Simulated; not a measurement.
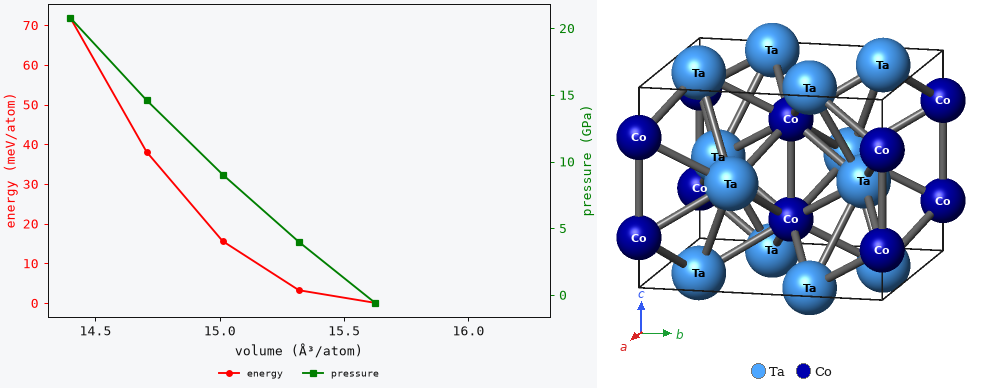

Plotted: energy and pressure against volume for Ta₂Co, space group I4/mcm (No. 140). The conventional cell is drawn beside the plot.

Starting cell:
```
CELL_PARAMETERS angstrom
-3.04214 3.04214 2.48276
3.04214 -3.04214 2.48276
3.04214 3.04214 -2.48276
ATOMIC_POSITIONS crystal
Ta 0.33865 0.83865 0.17729
Ta 0.83865 0.66135 0.50000
Ta 0.16135 0.33865 0.50000
Ta 0.66135 0.16135 0.82271
Co 0.75000 0.75000 0.00000
Co 0.25000 0.25000 0.00000
```

Method: plane-wave DFT, collinear spins; energies at scaled volumes of the given cell, shape and fractions fixed, counted from the fit's minimum, third-order Birch-Murnaghan fit. Level: PBE, collinear spin.

```csv
setting,value
k mesh,7×7×7
occupations,Fermi–Dirac
smearing width,0.05 eV
potentials,built-in PAW
wave cutoff,420 eV
density cutoff,1680 eV
```

The points at volume 15.93 Å³/atom and 16.24 Å³/atom are left out of the plot. What values does the calculation give there?

```csv
volume (Å³/atom),energy (meV/atom),pressure (GPa)
15.93,5.21,-4.72
16.24,17.87,-8.46
```

Keep in mind: the atomic fractions, and in a volume scan the shape, are frozen while scaling, which makes layered, chain and framework solids too stiff.

The PBE equation of state behind this (6 atoms in its input) needed 84 s of wall time on 2 threads of Intel Xeon Platinum 8581C (Emerald Rapids). The host was shared with other jobs. The program was a development build.
